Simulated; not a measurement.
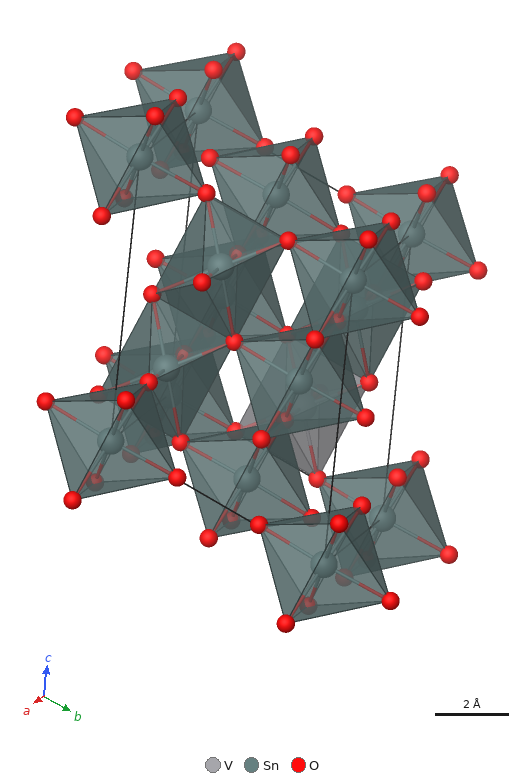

Figure 1. The starting structure (polyhedral view of the cell of the calculation, seen slightly off an axis; polyhedra are completed across the faces of the cell). An atom can appear more than once, as a periodic image.

# VSn₇O₁₆ (charge −1): geometry relaxation (part 1 of 3)

The run: geometry relaxation of VSn₇O₁₆ (defect cell, 24 atoms in the cell, total charge −1). Method and program: DFT PBE, scalar-relativistic, plane waves, PAW, spin-polarised.

The structure derives from a Materials Project entry. It belongs to a series of runs on one base structure; here: V on a Sn site (a), charge -1, atoms relaxed at the host's cell, started again with a moment of 4 μB. Figures and captions count atoms from 1; the log counts them from 0 in places.

## Output
```
Warning: at least one further symmetry operation maps every atom of the structure, as the run holds it, onto an atom to within 1.65e-5 (fractional), and is not used: to satisfy it, and what else the atoms miss by up to 2.00e-5, twice crystal.symmetry.tolerance (1.0e-5), an atom would have to move by the tolerance or more, and atoms are only ever moved by less. The run uses 1 unitary operations. The run imposes no operation that its atoms and lattice do not hold. Figures that only the operations left out would make equal are not made equal, and some can differ by far more than the structure misses those operations by: interpolated phonon frequencies and what the tetrahedron methods give by atom among them (crystal.symmetry.tolerance lists what is known). If the more symmetric structure is meant (of a frozen-density pass: in the run whose state it reads), write the positions to more decimals or symmetrise them, or raise the tolerance above 1.23e-5 and check the number of symmetry operations that the run reports. If the atoms are displaced on purpose, the operation is rightly left out
Warning: where an SCF of this run starts from atoms to list the orders of its open shells, V (site 0, from 0) starts with 3.00 μB on its 3d shell, in the place of the 4.00 μB that the deck gives it: its open shells can hold no more by Hund's first rule. To start from spheres of the given moment, type scf.initial_density.shell_occupations: []
Engine: dft, aarch64-unknown-linux-gnu
Pseudopotentials: kind: paw
Pseudopotential: V, paw, valence charge 13, recommended cutoff 420 eV (normal), V.paw
Pseudopotential: Sn, paw, valence charge 14, recommended cutoff 420 eV (normal), Sn.paw
Pseudopotential: O, paw, valence charge 6, recommended cutoff 420 eV (normal), O.paw
Functional definition: PBE
  parameter kappa = 0.804
  parameter beta = 0.06672455060314922
  exchange = pbe_x(kappa = kappa, mu = beta*pi^2/3)
  correlation = pbe_c(beta = beta)
Crystal: 24 atoms, lattice volume = 301.819 Å³
Basis set: ecut = 420 eV, 5921 PW (Γ), exchange–correlation on 96×96×108 points (8 copies of the dense FFT grid, shifted against one another)
Bands: 130, of which v1, the nominal top of the filled ones, is band 104 counted from 1 (103 counted from 0)
Symmetry: 1 space group operations
Space group: P1 (ITA 1), of the structure as read, at distance tolerance 6.7e-5 Å
Magnetic group: BNS 1.1 (UNI 1), of the structure as read, at distance tolerance 6.7e-5 Å
k-points: 14 of 27 (time reversal used)
Non-local potential: V, projectors of the file, l = 0: 3, l = 1: 2, l = 2: 3, l = 3: 1
Non-local potential: Sn, projectors of the file, l = 0: 2, l = 1: 2, l = 2: 2, l = 3: 2
Non-local potential: O, projectors of the file, l = 0: 2, l = 1: 2, l = 2: 1
PAW form: soft (Blöchl's): semilocal exchange-correlation on the pseudo side does not see the compensation charge
PAW one-centre angular grid: V, 590 points (default); XC on 64 Gauss nodes
PAW one-centre angular grid: Sn, 590 points (default); XC on 64 Gauss nodes
PAW one-centre angular grid: O, 110 points (default); XC on 64 Gauss nodes
Initial density: superposition of atomic densities (chi_scale 0.1, normalization cell, long waves kept (reshape's long-wave potential 0.02 eV rms))
Starting moments: Σ|m| = 4 μB on 1 of 24 sites
Initial wavefunctions: pseudopotential atomic-orbital guess
Functional: x = pbe(κ = 0.804, μ = 0.2195149727645171), c = pbe(β = 0.06672455060314922)
SCF iter   1: F=—  HF=-54153.356595 eV  |F-HF|=—  |Δ(HF+E_count)|=         —  Δρ=4.05e-2 (↑3.66e-2 ↓4.05e-2)  dr2=1.48e1  dr2_m=3.37e-1  M=2.000 μB ∫|m|=2.599 μB  β_m=0.30  ethr=3.10e-3  ⟨swp⟩=5.0  Hψ=13214  notcnv=0  defer=181
Mixer restart at iter 1: flushing history
preconditioner: auto → Resta (q_TF=auto, 2.564 Å⁻¹)  ε∞=3.7  [insulator: Δε(μ)=0.014 eV  Ē_g=18.350 eV  σ=0.010 eV  W_gap=0.58  n_scr=84 (ndim 8)  ℏωp=30.2 eV  f_vac=0.000  D(μ)=25.56/eV (n_scr^D=300)  ε∞_Penn≈3.7]
spin=Collinear: Resta preconditioning applied to the charge; magnetization (m = ρ↑ − ρ↓) channel mixes plain (no charge-response kernel on spin).
SCF iter   2: F=—  HF=-54151.778104 eV  |F-HF|=—  |Δ(HF+E_count)|=    1.58e0  Δρ=2.74e-2 (↑2.56e-2 ↓2.74e-2)  dr2=5.46e0  dr2_m=2.86e-1  M=1.926 μB ∫|m|=2.467 μB  β_m=0.53  ethr=3.10e-3  ⟨swp⟩=2.1  Hψ=4442  notcnv=0  defer=531
SCF iter   3: F=—  HF=-54151.273645 eV  |F-HF|=—  |Δ(HF+E_count)|=   5.04e-1  Δρ=9.52e-3 (↑9.52e-3 ↓7.54e-3)  dr2=3.68e-1  dr2_m=6.62e-2  M=1.926 μB ∫|m|=2.270 μB  β_m=0.66  ethr=2.62e-3  ⟨swp⟩=3.0  Hψ=6917  notcnv=0  defer=529
SCF iter   4: F=—  HF=-54151.366100 eV  |F-HF|=—  |Δ(HF+E_count)|=   9.25e-2  Δρ=2.28e-3 (↑2.28e-3 ↓2.12e-3)  dr2=3.88e-2  dr2_m=4.15e-3  M=1.926 μB ∫|m|=2.168 μB  β_m=0.69  ethr=1.77e-4  ⟨swp⟩=2.6  Hψ=7302  notcnv=0  defer=564
SCF iter   5: F=—  HF=-54151.380946 eV  |F-HF|=—  |Δ(HF+E_count)|=         —  Δρ=1.59e-3 (↑1.59e-3 ↓1.17e-3)  dr2=1.49e-2  dr2_m=1.35e-3  M=1.926 μB ∫|m|=2.131 μB  β_m=0.69  ethr=1.87e-5  ⟨swp⟩=2.2  Hψ=5274  notcnv=0  defer=564
Mixer restart at iter 5: flushing history
SCF iter   6: F=—  HF=-54151.382842 eV  |F-HF|=—  |Δ(HF+E_count)|=   1.90e-3  Δρ=1.11e-3 (↑9.24e-4 ↓1.11e-3)  dr2=1.00e-2  dr2_m=2.14e-4  M=1.926 μB ∫|m|=2.122 μB  β_m=0.59  ethr=7.14e-6  ⟨swp⟩=2.5  Hψ=5545  notcnv=0  defer=564
SCF iter   7: F=—  HF=-54151.381283 eV  |F-HF|=—  |Δ(HF+E_count)|=   1.56e-3  Δρ=3.40e-4 (↑3.40e-4 ↓3.00e-4)  dr2=6.85e-4  dr2_m=1.14e-4  M=1.926 μB ∫|m|=2.120 μB  β_m=0.72  ethr=4.83e-6  ⟨swp⟩=2.1  Hψ=5062  notcnv=0  defer=562
SCF iter   8: F=—  HF=-54151.381849 eV  |F-HF|=—  |Δ(HF+E_count)|=   5.66e-4  Δρ=1.58e-4 (↑1.58e-4 ↓1.15e-4)  dr2=1.48e-4  dr2_m=1.51e-5  M=1.926 μB ∫|m|=2.115 μB  β_m=0.66  ethr=3.29e-7  ⟨swp⟩=2.0  Hψ=6822  notcnv=0  defer=562
SCF iter   9: F=—  HF=-54151.381903 eV  |F-HF|=—  |Δ(HF+E_count)|=   5.37e-5  Δρ=3.96e-5 (↑3.96e-5 ↓3.55e-5)  dr2=1.59e-5  dr2_m=6.70e-7  M=1.926 μB ∫|m|=2.113 μB  β_m=0.70  ethr=7.11e-8  ⟨swp⟩=2.0  Hψ=6806  notcnv=0  defer=564
SCF iter  10: F=-54151.381907 eV  HF=-54151.381910 eV  |F-HF|=2.67e-6  |Δ(HF+E_count)|=   6.99e-6  Δρ=2.13e-5 (↑2.13e-5 ↓2.13e-5)  dr2=4.96e-6  dr2_m=4.37e-8  M=1.926 μB ∫|m|=2.113 μB  ethr=7.51e-9  ⟨swp⟩=17.2  Hψ=32892  notcnv=0
SCF 1 converged in 10 iterations: F = -54151.381907 eV  dr2 = 4.96e-6
  greatest PAW one-centre occupation: 1.000 electrons in one spin orbital (limit 2), on the V atom at site 0 (counted from 0), in its partial waves of l = 0
relax step   1: F+E_penalty+E_count = -54151.38190724 eV  Δ(F+E_penalty+E_count) = +0.000e0 eV  max|allowed force component| = 1.031e-2 eV/Å  Δτ_max = 0.0000 Å  (10 SCF iters, dr2 threshold 1.56e-5 eV, accepted)
Initial density: handed on by an earlier stage of this run
Starting moments: Σ|m| = 4 μB on 1 of 24 sites; this step starts from the density that it was given
Initial wavefunctions: those handed on with the density
iter 1 solved again at ethr=2.29e-9 eV; its pass at ethr=3.10e-3 eV (dr2=4.77e-6 eV) is discarded
SCF iter   1: F=—  HF=-54151.381910 eV  |F-HF|=—  |Δ(HF+E_count)|=         —  Δρ=2.16e-5 (↑2.16e-5 ↓1.99e-5)  dr2=4.77e-6  dr2_m=1.14e-7  M=1.926 μB ∫|m|=2.113 μB  β_m=0.65  ethr=2.29e-9  ⟨swp⟩=1.0  Hψ=8624  notcnv=0
preconditioner: auto → Resta (q_TF=auto, 2.564 Å⁻¹)  ε∞=3.8  [insulator: Δε(μ)=0.018 eV  Ē_g=18.177 eV  σ=0.010 eV  W_gap=0.80  n_scr=84 (ndim 8)  ℏωp=30.2 eV  f_vac=0.033  D(μ)=5.21/eV (n_scr^D=30)  ε∞_Penn≈3.8]
spin=Collinear: Resta preconditioning applied to the charge; magnetization (m = ρ↑ − ρ↓) channel mixes plain (no charge-response kernel on spin).
SCF iter   2: F=—  HF=-54151.381910 eV  |F-HF|=—  |Δ(HF+E_count)|=   2.64e-7  Δρ=1.43e-5 (↑1.41e-5 ↓1.43e-5)  dr2=2.14e-6  dr2_m=6.52e-9  M=1.926 μB ∫|m|=2.113 μB  β_m=0.38  ethr=2.29e-9  ⟨swp⟩=2.1  Hψ=5373  notcnv=0
SCF iter   3: F=—  HF=-54151.381910 eV  |F-HF|=—  |Δ(HF+E_count)|=   3.00e-7  Δρ=4.90e-6 (↑4.52e-6 ↓4.90e-6)  dr2=3.42e-7  dr2_m=7.07e-9  M=1.926 μB ∫|m|=2.113 μB  β_m=0.69  ethr=1.03e-9  ⟨swp⟩=2.0  Hψ=4916  notcnv=0
SCF iter   4: F=—  HF=-54151.381910 eV  |F-HF|=—  |Δ(HF+E_count)|=   5.00e-7  Δρ=2.18e-6 (↑2.18e-6 ↓2.14e-6)  dr2=6.43e-8  dr2_m=2.09e-10  M=1.926 μB ∫|m|=2.113 μB  β_m=0.68  ethr=1.64e-10  ⟨swp⟩=2.0  Hψ=6526  notcnv=0
SCF iter   5: F=-54151.381910 eV  HF=-54151.381910 eV  |F-HF|=1.30e-8  |Δ(HF+E_count)|=   2.14e-8  Δρ=1.11e-6 (↑1.11e-6 ↓8.88e-7)  dr2=1.66e-8  dr2_m=1.44e-10  M=1.926 μB ∫|m|=2.113 μB  ethr=3.09e-11  ⟨swp⟩=7.1  Hψ=22068  notcnv=0
SCF 2 converged in 5 iterations: F = -54151.381910 eV  dr2 = 1.66e-8
relax step   2: F+E_penalty+E_count = -54151.38191017 eV  Δ(F+E_penalty+E_count) = -2.934e-6 eV  max|allowed force component| = 1.052e-2 eV/Å  Δτ_max = 0.0000 Å  (5 SCF iters, accepted)
```

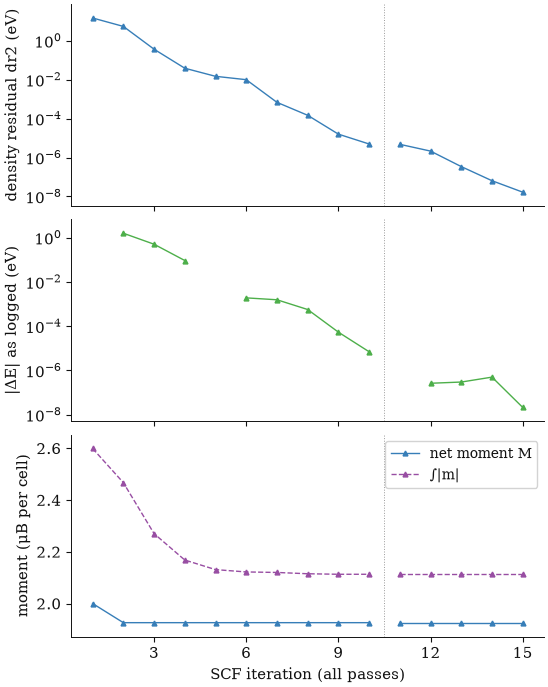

Figure 2. Convergence of the self-consistent field: density residual dr2, size of the energy change and magnetic moment against the SCF iteration. The dotted lines part the SCF passes of the relaxation: geometry steps, rejected trials and re-solves on a re-selected basis. The passes take 10 and 5 iterations. The net moment stays at 1.9 μB per cell.

```
SCF converged after 5 iterations
Magnetization: 1.9259 μB (104.9630 up, 103.0370 down)
Absolute magnetization: 2.1052 μB (∫|ρ↑−ρ↓|, with the PAW one-centre terms)
Spin contamination: 0.0124 ħ² per cell (⟨S²⟩ above its minimum at these occupations)
Per-site moments (μB) at R_I (Å): [(1.4270589859333576, 0.8413752057631396), (0.00806255920855559, 0.8576421154166541), (0.0010040530400577986, 0.8590159107856443), (0.008062901861619063, 0.8576384589850843), (0.004713016710857039, 0.8658694145216888), (0.00471294899854051, 0.8658650432749915), (0.004106635780403327, 0.8635581560090319), (0.0041069396497176005, 0.8635634243990641), (-0.01647579840288768, 0.8413752057631396), (0.00677646705463553, 0.8649475003502218), (0.003134937960700764, 0.8590303079668185), (0.006776769668412155, 0.8649546645952282), (-0.01645544825748029, 0.8414300559041354), (0.006776259714888122, 0.86495991919882), (0.0031379481709150514, 0.8590159107856443), (0.006776558719131966, 0.8649514269291086), (-0.004030631177543482, 0.8421750854523615), (-0.004039856929464259, 0.842148033464933), (0.005155501652879943, 0.8637032812221318), (0.005155972616799461, 0.8637108796957238), (-0.004039555682786891, 0.842157626208903), (-0.004030958611755097, 0.8421884320258665), (0.005155518769028292, 0.8637049769134522), (0.0051554151624559445, 0.8637014354489497)]
Free energy (F): -54151.381910 eV
Harris-Foulkes:  -54151.381910 eV  (|F-HF|=1.30e-8)
Internal energy: -54151.381650 eV  (E = F + TS)
E sigma→0 (E₀):  -54151.381780 eV
Entropy (-TS):   -0.000260 eV (-0.011 meV/atom)
Fermi energy:    10.730898 eV
--- Per-component energies (eV) ---
  E_band       = -814.567163
  E_kinetic    = 4463.328693
  E_local      = -12383.314830  (includes V_loc(G=0)·N_el)
  E_nonlocal   = 519.070616
  E_hartree    = 6144.531844
  E_xc         = -3972.383475
  E_vxc        = -2329.274043  (∫ρ·V_xc dr)
  E_paw        = -32673.800863  (= ΣΔE_a)
  E_vpaw       = -3373.483959  (= ΣTr[D̂ρ^β])
  E_aug_tail   = 0.039612  (compensation charges beyond the density's cutoff)
  E_ewald      = -16248.853246
  E_smearing   = -0.000260  (= −TS)
  E_closure    = -0.000000  (closes the sum)
  E_deformation_potential = -16.700490  (in the stress; not in F)
  Σ components = -54151.381910   (vs F -54151.381910, Δ=0.00e0)
--- Forces (eV/Å), atoms counted from 1 ---
  atom   1  V      0.00015154     0.00004615     0.00014969
  atom   2  Sn     0.00044248    -0.00026902    -0.00883293
  atom   3  Sn    -0.00023233     0.00015440     0.00000639
  atom   4  Sn     0.00044713    -0.00021718     0.00889470
  atom   5  Sn     0.00031103    -0.00036902    -0.01051916
  atom   6  Sn     0.00055510    -0.00039556     0.01049790
  atom   7  Sn     0.00014935     0.00046811     0.00377816
  atom   8  Sn     0.00019240     0.00004455    -0.00393076
  atom   9  O     -0.00538038     0.00544495    -0.00001912
  atom  10  O     -0.00099809     0.00091676    -0.00116713
  atom  11  O     -0.00018485     0.00012861     0.00008565
  atom  12  O     -0.00099910     0.00099840     0.00115294
  atom  13  O      0.00512452    -0.00512593     0.00007687
  atom  14  O      0.00053076    -0.00068726    -0.00092970
  atom  15  O      0.00025148    -0.00040132     0.00006027
  atom  16  O      0.00053428    -0.00068728     0.00094639
  atom  17  O     -0.00015490    -0.00006158    -0.00123680
  atom  18  O     -0.00054909    -0.00033301     0.00146136
  atom  19  O     -0.00082678    -0.00075802     0.00133217
  atom  20  O     -0.00080905    -0.00067085    -0.00151206
  atom  21  O      0.00001201     0.00013537    -0.00152728
  atom  22  O      0.00008596     0.00016444     0.00121211
  atom  23  O      0.00074837     0.00074008     0.00137849
  atom  24  O      0.00059717     0.00073520    -0.00135807
  max |Σ_I F_I| component: 9.82e-7 eV/Å
--- Charged-cell corrections in eV (Makov–Payne, q = -1.000 e, ε = [14.025, 14.025, 10.894]) ---
  F (periodic)     = -54151.381910  (uncorrected; the corrections below are reported, never added to it)
  E_corr1          = +0.237364  (monopole, q²α_M/2ε̄L, of the cell on which ε is isotropic)
  F Makov-Payne    = -54151.144546  (F + E_corr1; no measured alignment; for a localised charge, not one spread in a band: unchecked)
  no potential alignment in this run, which stands beside a crystal: run the host's input off dft write-host-input, and read the two finished runs by dft place-levels (neither reads a slab, a wire or a sheet, whose cell leaves a vacuum)
--- Band table (eV; the first three rows and the last of 28) ---
  k-point 0 ↑: bands = ["-55.0071", "-28.9093", "-28.8970", "-28.6903", "-12.6025", "-12.4474", "-12.3664", "-12.2128", "-12.2031", "-12.1718", "-12.1661", "-12.1660", "-12.1645", "-12.0852", "-12.0016", "-11.9778", "-11.9242", "-11.8401", "-11.8081", "-11.7655", "-11.7561", "-11.7476", "-11.7370", "-11.7362", "-11.7155", "-11.6895", "-11.6789", "-11.6768", "-11.6685", "-11.6592", "-11.6556", "-11.6512", "-11.6484", "-11.6306", "-11.6264", "-11.6241", "-11.6158", "-11.6106", "-11.6051", "-10.0954", "-8.8142", "-8.6790", "-8.6626", "-8.6205", "-8.5077", "-8.3918", "-8.2100", "-8.0804", "-8.0589", "-8.0150", "-7.8160", "-7.5964", "-7.3627", "-7.1525", "-7.0627", "0.5529", "1.4107", "1.4845", "1.5672", "1.7487", "1.9149", "3.5477", "4.2893", "4.4470", "4.5034", "4.5994", "4.6049", "4.6150", "4.6537", "4.7208", "4.7976", "5.0449", "5.1630", "5.3018", "5.3851", "5.4122", "5.5272", "5.5320", "5.6960", "5.7939", "5.9269", "6.0581", "6.1693", "6.2114", "6.6024", "6.7321", "6.8222", "6.9457", "6.9756", "7.0626", "7.2211", "7.2727", "7.3973", "7.4056", "7.5275", "7.5638", "7.7074", "7.7078", "7.7093", "7.7881", "7.8117", "7.9327", "8.5077", "9.5289", "10.1934", "10.6815", "11.1581", "11.9116", "12.8885", "13.0125", "13.3064", "13.4505", "13.7935", "13.9245", "14.1878", "14.5150", "14.7538", "16.7316", "16.8061", "16.9351", "17.1716", "17.5308", "17.9291", "18.0723", "18.4289", "18.4417", "18.5035", "18.5075", "18.6481", "18.7269"]
  k-point 1 ↑: bands = ["-55.0071", "-28.9093", "-28.8970", "-28.6903", "-12.5220", "-12.4221", "-12.3753", "-12.3694", "-12.3274", "-12.3101", "-12.1640", "-12.0822", "-12.0436", "-11.9959", "-11.9815", "-11.9228", "-11.8692", "-11.8627", "-11.8241", "-11.8079", "-11.7692", "-11.7553", "-11.7371", "-11.7144", "-11.6935", "-11.6877", "-11.6849", "-11.6812", "-11.6783", "-11.6560", "-11.6514", "-11.6444", "-11.6431", "-11.6413", "-11.6305", "-11.6226", "-11.6145", "-11.6139", "-11.6066", "-9.9390", "-9.4266", "-8.7554", "-8.6227", "-8.5212", "-8.4601", "-8.3204", "-8.2591", "-8.1425", "-7.9665", "-7.6952", "-7.5938", "-7.5791", "-7.3890", "-7.2465", "-7.1886", "0.5253", "0.6919", "0.9464", "1.5866", "2.5025", "2.8386", "3.7091", "3.8265", "3.9741", "4.3571", "4.6329", "4.6736", "4.7709", "4.8330", "4.9357", "5.0425", "5.0723", "5.1724", "5.3639", "5.5180", "5.5230", "5.5587", "5.6719", "5.7235", "5.8150", "6.0447", "6.1049", "6.1183", "6.1432", "6.2577", "6.2903", "6.5905", "6.6761", "6.6991", "7.0525", "7.1770", "7.3382", "7.4933", "7.5057", "7.5184", "7.5909", "7.6253", "7.6505", "7.7192", "7.7922", "7.8753", "7.8844", "8.3176", "10.0129", "10.7204", "10.8375", "11.1449", "11.7496", "12.6199", "12.8522", "12.8839", "13.1593", "13.6746", "13.9899", "14.5357", "15.5304", "15.5454", "15.7530", "16.2695", "16.8686", "17.0849", "17.1758", "17.3283", "17.5756", "17.7279", "18.3367", "18.7146", "18.7704", "19.0304", "19.0639"]
```
